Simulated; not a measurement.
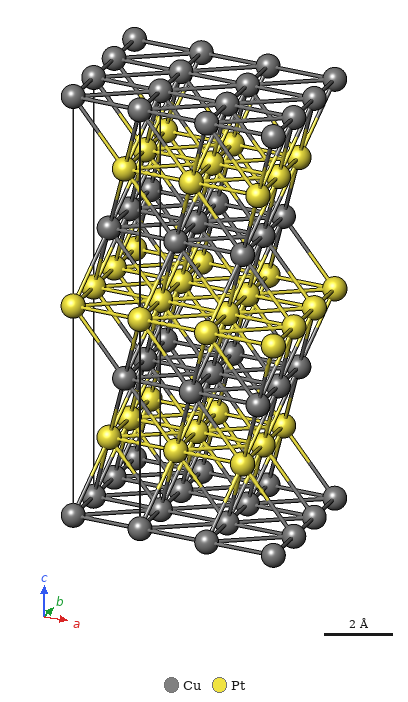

**Figure 1.** The structure (ball-and-stick view of the cell 3 times as large as that of the calculation, set on its symmetry axes, repeated 3 × 3 × 1, seen slightly off an axis). Near neighbours in the crystal (not all of them lie inside the picture): Cu has 6 Cu at 2.72 Å and 6 Pt at 2.65 Å; Pt has 6 Cu at 2.65 Å and 6 Pt at 2.72 Å.

**Elastic-constant calculation of CuPt (part 1 of 2)**

CuPt (2 atoms in the cell), computed with DFT, r2SCAN, plane waves, PAW, no spin polarisation.

The structure derives from a Materials Project entry. It belongs to a series of runs on one base structure; here: strain amplitude 0.04, PAW files.

Input file:
```yaml
crystal:
  lattice:
    - [1.3584256676, 0.78428742487, 4.25980556684]
    - [-1.3584256676, 0.78428742487, 4.25980556684]
    - [0.0, -1.56857484973, 4.25980556684]
  atoms:
    - { symbol: Cu, position: [0.0, 0.0, 0.0] }
    - { symbol: Pt, position: [0.5, 0.5, 0.5] }
kpoints:
  mp_grid: { grid: [20, 20, 20] }
scf:
  occupations: { method: fermi_dirac, width: 0.08 }
hamiltonian:
  xc: r2scan
  pseudopotentials: { kind: paw }
elastic:
  mode: relaxed_ion
  stencil: two_point
  amplitude: 0.04
```

Run on 1 thread of Intel Xeon (Sapphire Rapids), 64 GiB of memory available, shared host.

Launch command:
```bash
dft run input.yaml --threads 1 --pin off --max-ram 2560MiB --backend cpu --events-out ev --progress --plain --runs-dir out
```

Log:
```
Engine: dft, x86_64-unknown-linux-gnu
Pseudopotentials: kind: paw
Pseudopotential: Cu, paw, valence charge 19, recommended cutoff 500 eV (meta_gga), Cu.paw
Pseudopotential: Pt, paw, valence charge 18, recommended cutoff 500 eV (meta_gga), Pt.paw
Functional definition: r2SCAN
  parameter k0 = 0.174
  parameter k1 = 0.065
  parameter a1 = 4.9479
  exchange = r2scan_x(k0 = k0, k1 = k1, a1 = a1)
  correlation = r2scan_c
Crystal: 2 atoms, lattice volume = 27.230 Å³
Basis set: ecut = 500 eV, 675 PW (Γ), exchange–correlation on 144×144×144 points (64 copies of the dense FFT grid, shifted against one another)
Bands: 23, of which v1, the nominal top of the filled ones, is band 19 counted from 1 (18 counted from 0)
Symmetry: 12 space group operations
Space group: R-3m (ITA 166), of the structure as read, at distance tolerance 3.0e-5 Å
k-points: 781 of 8000
Non-local potential: Cu, projectors of the file, l = 0: 3, l = 1: 2, l = 2: 3, l = 3: 1
Non-local potential: Pt, projectors of the file, l = 0: 3, l = 1: 2, l = 2: 2, l = 3: 1
PAW form: soft (Blöchl's): semilocal exchange-correlation on the pseudo side does not see the compensation charge
PAW frozen core: Cu, regenerated for the run's functional (the file was generated under x = pbe(κ = 0.804, μ = 0.2195149727645171), c = pbe(β = 0.06672455060314922))
PAW frozen core: Pt, regenerated for the run's functional (the file was generated under x = pbe(κ = 0.804, μ = 0.2195149727645171), c = pbe(β = 0.06672455060314922))
PAW one-centre angular grid: Cu, 590 points (default); XC on 160 Gauss nodes
PAW one-centre angular grid: Pt, 590 points (default); XC on 160 Gauss nodes
Initial density: superposition of atomic densities (neutral atoms: chi_scale 0, normalization atom), corrected by the library's trained network
Initial wavefunctions: pseudopotential atomic-orbital guess
Functional: x = r2scan, c = r2scan; τ floored in thin density (d = 2e-4 eV/Å³)
SCF iter   1: F=—  HF=-19168.430803 eV  |F-HF|=—  |Δ(HF+E_count)|=         —  Δρ=3.66e-2  dr2=2.12e-1  dr2_τ=1.32e-2  ethr=1.77e-3  ⟨swp⟩=5.4  Hψ=70208  notcnv=0
preconditioner: auto → Kerker (q_TF=auto, 2.871 Å⁻¹)  [metal: Δε(μ)=0.002 eV  Ē_g=11.331 eV  σ=0.080 eV  W_gap=0.01  n_scr=14 (ndim 8)  ℏωp=32.6 eV  f_vac=0.000  D(μ)=0.77/eV (n_scr^D=2)]
SCF iter   2: F=—  HF=-19168.426268 eV  |F-HF|=—  |Δ(HF+E_count)|=   4.53e-3  Δρ=1.93e-2  dr2=6.82e-2  dr2_τ=2.96e-3  ethr=5.72e-4  ⟨swp⟩=2.1  Hψ=33460  notcnv=0  defer=99
SCF iter   3: F=—  HF=-19168.408058 eV  |F-HF|=—  |Δ(HF+E_count)|=   1.82e-2  Δρ=1.12e-2  dr2=2.30e-2  dr2_τ=7.18e-4  ethr=1.84e-4  ⟨swp⟩=2.1  Hψ=28027  notcnv=0  defer=99
SCF iter   4: F=—  HF=-19168.404585 eV  |F-HF|=—  |Δ(HF+E_count)|=   3.47e-3  Δρ=2.97e-3  dr2=1.90e-3  dr2_τ=5.54e-5  ethr=6.20e-5  ⟨swp⟩=1.0  Hψ=24212  notcnv=0  defer=99
SCF iter   5: F=—  HF=-19168.404505 eV  |F-HF|=—  |Δ(HF+E_count)|=   7.99e-5  Δρ=1.32e-3  dr2=2.60e-4  dr2_τ=7.03e-6  ethr=5.13e-6  ⟨swp⟩=2.2  Hψ=23416  notcnv=0  defer=99
SCF iter   6: F=—  HF=-19168.404715 eV  |F-HF|=—  |Δ(HF+E_count)|=   2.10e-4  Δρ=3.14e-4  dr2=2.03e-5  dr2_τ=1.44e-6  ethr=7.02e-7  ⟨swp⟩=2.0  Hψ=25690  notcnv=0  defer=99
SCF iter   7: F=—  HF=-19168.404727 eV  |F-HF|=—  |Δ(HF+E_count)|=   1.20e-5  Δρ=1.17e-4  dr2=3.20e-6  dr2_τ=6.57e-8  ethr=5.48e-8  ⟨swp⟩=2.0  Hψ=27338  notcnv=0  defer=99
SCF iter   8: F=—  HF=-19168.404731 eV  |F-HF|=—  |Δ(HF+E_count)|=   3.78e-6  Δρ=2.30e-5  dr2=1.14e-7  dr2_τ=3.87e-9  ethr=8.66e-9  ⟨swp⟩=2.0  Hψ=26577  notcnv=0  defer=99
SCF iter   9: F=—  HF=-19168.404731 eV  |F-HF|=—  |Δ(HF+E_count)|=   2.70e-7  Δρ=5.71e-6  dr2=9.31e-9  dr2_τ=2.68e-10  ethr=3.08e-10  ⟨swp⟩=2.0  Hψ=27240  notcnv=0  defer=99
SCF iter  10: F=—  HF=-19168.404731 eV  |F-HF|=—  |Δ(HF+E_count)|=   1.04e-8  Δρ=1.11e-6  dr2=2.43e-10  dr2_τ=1.51e-11  ethr=2.52e-11  ⟨swp⟩=2.0  Hψ=26300  notcnv=0  defer=99
SCF iter  11: F=—  HF=-19168.404731 eV  |F-HF|=—  |Δ(HF+E_count)|=  2.18e-10  Δρ=4.29e-7  dr2=3.79e-11  dr2_τ=1.19e-12  ethr=6.55e-13 (applied; sched 1.00e-12)  ⟨swp⟩=2.4  Hψ=32184  notcnv=0  defer=99
SCF iter  12: F=—  HF=-19168.404731 eV  |F-HF|=—  |Δ(HF+E_count)|=  2.55e-11  Δρ=7.94e-8  dr2=1.11e-12  dr2_τ=8.04e-14  ethr=1.02e-13 (applied; sched 1.00e-12)  ⟨swp⟩=2.0  Hψ=26040  notcnv=0  defer=99
SCF iter  13: F=—  HF=-19168.404731 eV  |F-HF|=—  |Δ(HF+E_count)|=  1.46e-11  Δρ=4.41e-8  dr2=3.09e-13  dr2_τ=5.59e-15  ethr=3.00e-15 (applied; sched 1.00e-12)  ⟨swp⟩=2.0  Hψ=26337  notcnv=0  defer=99
SCF iter  14: F=-19168.404731 eV  HF=-19168.404731 eV  |F-HF|=7.28e-12  |Δ(HF+E_count)|=  3.64e-12  Δρ=6.11e-9  dr2=1.91e-14  dr2_τ=7.58e-16  ethr=1.00e-12  ⟨swp⟩=4.5  Hψ=62100  notcnv=0
SCF 1 converged in 14 iterations: F = -19168.404731 eV  dr2 = 1.91e-14
  greatest PAW one-centre occupation: 1.000 electrons in one spin orbital (limit 2), on the Pt atom at site 1 (counted from 0), in its partial waves of l = 0
Initial density: handed on by an earlier stage of this run
Initial wavefunctions: those handed on with the density
iter 1 solved again at ethr=1.00e-12 eV; its pass at ethr=3.10e-3 eV (dr2=1.81e-14 eV) is discarded
SCF iter   1: F=—  HF=-19168.404731 eV  |F-HF|=—  |Δ(HF+E_count)|=         —  Δρ=6.13e-9  dr2=1.92e-14  dr2_τ=8.02e-16  ethr=1.00e-12  ⟨swp⟩=2.5  Hψ=81138  notcnv=0
preconditioner: auto → Kerker (q_TF=auto, 2.871 Å⁻¹)  [metal: Δε(μ)=0.006 eV  Ē_g=11.205 eV  σ=0.080 eV  W_gap=0.02  n_scr=14 (ndim 8)  ℏωp=32.6 eV  f_vac=0.000  D(μ)=0.84/eV (n_scr^D=2)]
SCF iter   2: F=-19168.404731 eV  HF=-19168.404731 eV  |F-HF|=0.00e0  |Δ(HF+E_count)|=    0.00e0  Δρ=7.38e-9  dr2=1.11e-14  dr2_τ=2.86e-16  ethr=1.00e-12  ⟨swp⟩=4.4  Hψ=63671  notcnv=0
SCF 2 converged in 2 iterations: F = -19168.404731 eV  dr2 = 1.11e-14
Crystal: 2 atoms, lattice volume = 26.141 Å³
Basis set: ecut = 500 eV, 667 PW (Γ), exchange–correlation on 144×144×144 points (64 copies of the dense FFT grid, shifted against one another)
Symmetry: 4 space group operations
k-points: 2112 of 8000
iter 1 solved again at ethr=7.05e-5 eV; its pass at ethr=3.10e-3 eV (dr2=2.61e-2 eV) is discarded
SCF iter   1: F=—  HF=-19168.230952 eV  |F-HF|=—  |Δ(HF+E_count)|=         —  Δρ=9.24e-3  dr2=2.54e-2  dr2_τ=1.33e-1  ethr=7.05e-5  ⟨swp⟩=1.8  Hψ=252115  notcnv=0  defer=73
preconditioner: auto → Kerker (q_TF=auto, 2.891 Å⁻¹)  [metal: Δε(μ)=0.002 eV  Ē_g=11.601 eV  σ=0.080 eV  W_gap=0.01  n_scr=10 (ndim 8)  ℏωp=33.3 eV  f_vac=0.000  D(μ)=0.70/eV (n_scr^D=2)]
SCF iter   2: F=—  HF=-19168.346336 eV  |F-HF|=—  |Δ(HF+E_count)|=   1.15e-1  Δρ=4.45e-3  dr2=3.75e-3  dr2_τ=7.15e-4  ethr=6.86e-5  ⟨swp⟩=2.1  Hψ=86556  notcnv=0  defer=73
SCF iter   3: F=—  HF=-19168.346589 eV  |F-HF|=—  |Δ(HF+E_count)|=   2.53e-4  Δρ=3.27e-3  dr2=1.61e-3  dr2_τ=1.31e-4  ethr=1.01e-5  ⟨swp⟩=2.0  Hψ=76715  notcnv=0  defer=74
SCF iter   4: F=—  HF=-19168.346391 eV  |F-HF|=—  |Δ(HF+E_count)|=   1.98e-4  Δρ=1.31e-3  dr2=4.83e-4  dr2_τ=1.88e-5  ethr=4.35e-6  ⟨swp⟩=2.1  Hψ=59251  notcnv=0  defer=74
SCF iter   5: F=—  HF=-19168.346391 eV  |F-HF|=—  |Δ(HF+E_count)|=   8.85e-8  Δρ=4.57e-4  dr2=1.59e-4  dr2_τ=1.38e-6  ethr=1.31e-6  ⟨swp⟩=2.3  Hψ=72833  notcnv=0  defer=74
SCF iter   6: F=—  HF=-19168.346376 eV  |F-HF|=—  |Δ(HF+E_count)|=   1.46e-5  Δρ=2.98e-4  dr2=2.04e-5  dr2_τ=1.28e-7  ethr=4.31e-7  ⟨swp⟩=1.1  Hψ=49801  notcnv=0  defer=74
SCF iter   7: F=—  HF=-19168.346380 eV  |F-HF|=—  |Δ(HF+E_count)|=   3.30e-6  Δρ=8.83e-5  dr2=3.01e-6  dr2_τ=2.05e-7  ethr=5.53e-8  ⟨swp⟩=2.2  Hψ=61866  notcnv=0  defer=74
SCF iter   8: F=—  HF=-19168.346377 eV  |F-HF|=—  |Δ(HF+E_count)|=   2.27e-6  Δρ=2.62e-5  dr2=2.82e-7  dr2_τ=9.47e-9  ethr=8.14e-9  ⟨swp⟩=2.2  Hψ=63662  notcnv=0  defer=114
SCF iter   9: F=—  HF=-19168.346377 eV  |F-HF|=—  |Δ(HF+E_count)|=   3.81e-8  Δρ=1.05e-5  dr2=3.02e-8  dr2_τ=1.65e-9  ethr=7.62e-10  ⟨swp⟩=2.0  Hψ=69641  notcnv=0  defer=116
SCF iter  10: F=—  HF=-19168.346377 eV  |F-HF|=—  |Δ(HF+E_count)|=   3.99e-9  Δρ=2.03e-6  dr2=7.37e-10  dr2_τ=1.42e-10  ethr=8.17e-11  ⟨swp⟩=2.0  Hψ=67869  notcnv=0  defer=116
SCF iter  11: F=—  HF=-19168.346377 eV  |F-HF|=—  |Δ(HF+E_count)|=  2.98e-10  Δρ=3.83e-7  dr2=3.14e-11  dr2_τ=1.29e-12  ethr=1.99e-12  ⟨swp⟩=2.0  Hψ=70650  notcnv=0  defer=116
SCF iter  12: F=—  HF=-19168.346377 eV  |F-HF|=—  |Δ(HF+E_count)|=  2.18e-11  Δρ=1.28e-7  dr2=4.03e-12  dr2_τ=2.57e-13  ethr=8.49e-14 (applied; sched 1.00e-12)  ⟨swp⟩=2.0  Hψ=80835  notcnv=0  defer=268
SCF iter  13: F=—  HF=-19168.346377 eV  |F-HF|=—  |Δ(HF+E_count)|=    0.00e0  Δρ=1.13e-7  dr2=2.43e-12  dr2_τ=1.13e-13  ethr=1.09e-14 (applied; sched 1.00e-12)  ⟨swp⟩=2.0  Hψ=73229  notcnv=0  defer=275
SCF iter  14: F=—  HF=-19168.346377 eV  |F-HF|=—  |Δ(HF+E_count)|=  1.46e-11  Δρ=4.05e-8  dr2=3.72e-13  dr2_τ=6.81e-15  ethr=6.58e-15 (applied; sched 1.00e-12)  ⟨swp⟩=2.2  Hψ=58346  notcnv=0  defer=275
SCF iter  15: F=-19168.346377 eV  HF=-19168.346377 eV  |F-HF|=7.28e-12  |Δ(HF+E_count)|=  1.46e-11  Δρ=1.05e-8  dr2=2.12e-14  dr2_τ=2.92e-16  ethr=1.00e-12  ⟨swp⟩=4.0  Hψ=163218  notcnv=0
SCF 3 converged in 15 iterations: F = -19168.346377 eV  dr2 = 2.12e-14
Crystal: 2 atoms, lattice volume = 28.319 Å³
Basis set: ecut = 500 eV, 695 PW (Γ), exchange–correlation on 144×144×144 points (64 copies of the dense FFT grid, shifted against one another)
iter 1 solved again at ethr=1.99e-6 eV; its pass at ethr=3.10e-3 eV (dr2=7.37e-4 eV) is discarded
SCF iter   1: F=—  HF=-19168.356068 eV  |F-HF|=—  |Δ(HF+E_count)|=         —  Δρ=2.12e-3  dr2=7.09e-4  dr2_τ=1.64e-3  ethr=1.99e-6  ⟨swp⟩=2.0  Hψ=235968  notcnv=0  defer=232
preconditioner: auto → Kerker (q_TF=auto, 2.853 Å⁻¹)  [metal: Δε(μ)=0.006 eV  Ē_g=10.844 eV  σ=0.080 eV  W_gap=0.02  n_scr=14 (ndim 8)  ℏωp=32.0 eV  f_vac=0.000  D(μ)=0.90/eV (n_scr^D=2)]
SCF iter   2: F=—  HF=-19168.362347 eV  |F-HF|=—  |Δ(HF+E_count)|=   6.28e-3  Δρ=1.82e-3  dr2=4.57e-4  dr2_τ=1.67e-5  ethr=1.92e-6  ⟨swp⟩=2.0  Hψ=77962  notcnv=0  defer=232
SCF iter   3: F=—  HF=-19168.362287 eV  |F-HF|=—  |Δ(HF+E_count)|=   6.00e-5  Δρ=8.07e-4  dr2=1.11e-4  dr2_τ=1.06e-5  ethr=1.23e-6  ⟨swp⟩=2.0  Hψ=63945  notcnv=0  defer=232
SCF iter   4: F=—  HF=-19168.362362 eV  |F-HF|=—  |Δ(HF+E_count)|=   7.45e-5  Δρ=2.66e-4  dr2=1.02e-5  dr2_τ=5.46e-6  ethr=3.00e-7  ⟨swp⟩=2.3  Hψ=71755  notcnv=0  defer=232
SCF iter   5: F=—  HF=-19168.362371 eV  |F-HF|=—  |Δ(HF+E_count)|=   9.76e-6  Δρ=2.00e-4  dr2=8.75e-6  dr2_τ=2.16e-7  ethr=2.75e-8  ⟨swp⟩=1.0  Hψ=48327  notcnv=0  defer=232
SCF iter   6: F=—  HF=-19168.362376 eV  |F-HF|=—  |Δ(HF+E_count)|=   4.84e-6  Δρ=3.01e-5  dr2=4.89e-7  dr2_τ=8.22e-9  ethr=2.37e-8  ⟨swp⟩=1.1  Hψ=48439  notcnv=0  defer=232
SCF iter   7: F=—  HF=-19168.362378 eV  |F-HF|=—  |Δ(HF+E_count)|=   2.23e-6  Δρ=3.44e-5  dr2=2.60e-7  dr2_τ=4.72e-9  ethr=1.32e-9  ⟨swp⟩=2.0  Hψ=68549  notcnv=0  defer=234
SCF iter   8: F=—  HF=-19168.362378 eV  |F-HF|=—  |Δ(HF+E_count)|=   6.46e-9  Δρ=1.48e-5  dr2=9.23e-8  dr2_τ=3.48e-9  ethr=7.04e-10  ⟨swp⟩=1.7  Hψ=62947  notcnv=0  defer=234
SCF iter   9: F=—  HF=-19168.362378 eV  |F-HF|=—  |Δ(HF+E_count)|=   8.42e-9  Δρ=8.32e-6  dr2=2.57e-8  dr2_τ=8.66e-10  ethr=2.50e-10  ⟨swp⟩=1.0  Hψ=48326  notcnv=0  defer=234
SCF iter  10: F=—  HF=-19168.362378 eV  |F-HF|=—  |Δ(HF+E_count)|=   1.06e-9  Δρ=2.24e-6  dr2=9.60e-10  dr2_τ=1.40e-11  ethr=6.94e-11  ⟨swp⟩=2.1  Hψ=68017  notcnv=0  defer=234
SCF iter  11: F=—  HF=-19168.362378 eV  |F-HF|=—  |Δ(HF+E_count)|=  1.78e-10  Δρ=3.87e-7  dr2=3.66e-11  dr2_τ=2.23e-12  ethr=2.59e-12  ⟨swp⟩=2.5  Hψ=68391  notcnv=0  defer=234
SCF iter  12: F=—  HF=-19168.362378 eV  |F-HF|=—  |Δ(HF+E_count)|=  2.18e-11  Δρ=1.32e-7  dr2=3.54e-12  dr2_τ=1.32e-13  ethr=9.89e-14 (applied; sched 1.00e-12)  ⟨swp⟩=2.0  Hψ=72254  notcnv=0  defer=249
SCF iter  13: F=—  HF=-19168.362378 eV  |F-HF|=—  |Δ(HF+E_count)|=    0.00e0  Δρ=4.51e-8  dr2=5.18e-13  dr2_τ=2.96e-14  ethr=9.57e-15 (applied; sched 1.00e-12)  ⟨swp⟩=2.0  Hψ=71713  notcnv=0  defer=250
SCF iter  14: F=-19168.362378 eV  HF=-19168.362378 eV  |F-HF|=0.00e0  |Δ(HF+E_count)|=  3.64e-12  Δρ=2.07e-8  dr2=9.87e-14  dr2_τ=2.66e-15  ethr=1.00e-12  ⟨swp⟩=4.0  Hψ=166444  notcnv=0
SCF 4 converged in 14 iterations: F = -19168.362378 eV  dr2 = 9.87e-14
Basis set: ecut = 500 eV, 651 PW (Γ), exchange–correlation on 144×144×144 points (64 copies of the dense FFT grid, shifted against one another)
iter 1 solved again at ethr=5.06e-5 eV; its pass at ethr=3.10e-3 eV (dr2=1.87e-2 eV) is discarded
```

The r2SCAN elastic-constant run behind this (2 atoms in its input) needed 13 min of wall time on one thread of Intel Xeon Platinum 8488C (Sapphire Rapids). The machine was shared, and the program was a development build.
